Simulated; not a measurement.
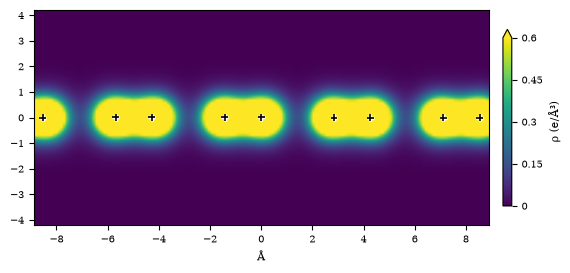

The valence pseudo-density on a plane through atoms (crosses mark nuclei in the plane).

Theory: DFT PBE+D3(BJ), scalar-relativistic, plane waves, PAW.

Candidates:
A. C (slab), a = 9.86 Å, b = 9.86 Å, c = 20.60 Å, α = 90.00°, β = 90.00°, γ = 120.00°. 
B. InSe (slab), a = 4.03 Å, b = 4.03 Å, c = 36.72 Å, α = 90.00°, β = 90.00°, γ = 120.00°. 

### Which system is this?

Candidate A: C on the (110) plane of the calculation cell, a cut from vacuum to vacuum, which holds C. C–C (1.42 Å): ρ at the midpoint is about 2 e/Å³.

Run times: of two timed runs behind this, the shorter took 9.8 s of wall time and the longer 93 s, on 2 to 4 threads of Intel Xeon 6975P-C (Granite Rapids) or Intel Xeon Platinum 8259CL (Skylake/Cascade Lake). Shared hosts; development build.
